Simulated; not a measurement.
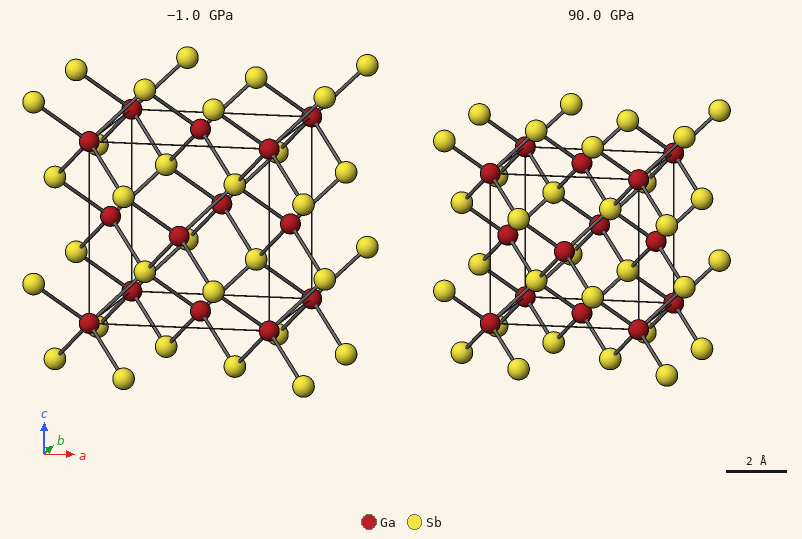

A crystal of GaSb (set up in F-43m), relaxed (cell and atoms) at several target pressures. The picture shows the first and the last member. A ball-and-stick model of the conventional cell (4 times the calculation's cell), seen slightly off an axis. Lengths and directions refer to the drawn axes.

Computed with an electronic-structure code: DFT PBE, scalar-relativistic, plane waves, PAW. (plane-wave cutoff 420 eV; k-point mesh 12 × 12 × 12 at −1.0 to 25.0, 14 × 14 × 14 at 50.0 and 90.0 GPa; occupations gaussian; smearing width 0.1 eV; no spin polarisation; cell and atoms relaxed; force threshold 0.008 eV/Å)

```json
{"pressure (GPa)": "−1.0", "volume (Å³/atom)": "30.711", "a (Å)": "6.263"}
{"pressure (GPa)": "0.0", "volume (Å³/atom)": "30.015", "a (Å)": "6.215"}
{"pressure (GPa)": "1.0", "volume (Å³/atom)": "29.363", "a (Å)": "6.170"}
{"pressure (GPa)": "4.0", "volume (Å³/atom)": "?", "a (Å)": "?"}
{"pressure (GPa)": "12.0", "volume (Å³/atom)": "25.155", "a (Å)": "5.860"}
{"pressure (GPa)": "25.0", "volume (Å³/atom)": "22.559", "a (Å)": "5.651"}
{"pressure (GPa)": "50.0", "volume (Å³/atom)": "19.733", "a (Å)": "5.405"}
{"pressure (GPa)": "90.0", "volume (Å³/atom)": "17.210", "a (Å)": "5.164"}
```

Fill in the missing row.

Murnaghan's form V = V₀(1 + B′P/B₀)^(−1/B′), with V₀ = 30.015 Å³ from the row at zero pressure, fits the other rows with B₀ = 48.4 GPa and B′ = 3.76 (largest miss 0.061 Å³). At 4.0 GPa it gives 30.015 × (1 + 3.76 × 4.0/48.4)^(−1/3.76) = 27.931 Å³ per atom. The calculation gives 27.824 Å³/atom (a = 6.060 Å). The estimate is 0.107 Å³/atom too high. From the first member to the last: Ga–Sb 2.712 → 2.236 Å.

The whole series:

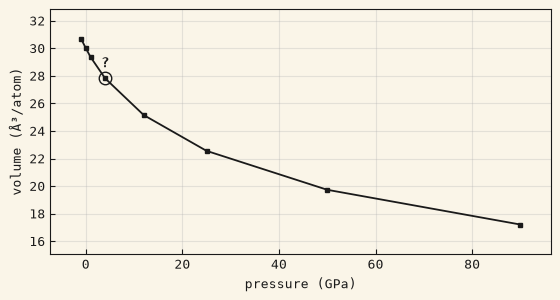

Run times: 8 of the runs behind this (inputs of 2 atoms) took 43 to 79 s of wall time each (median 49 s), on one thread of Intel Xeon Platinum 8259CL (Skylake/Cascade Lake) or Intel Xeon Platinum 8375C (Ice Lake). Among them: PBE cell relaxation, 43 s. Launch command: `dft run input.yaml --threads 1 --pin off --max-ram 2560MiB --backend cpu --events-out ev --progress --plain --runs-dir out`. The hosts were shared, so the times are rough. The program was a development build.
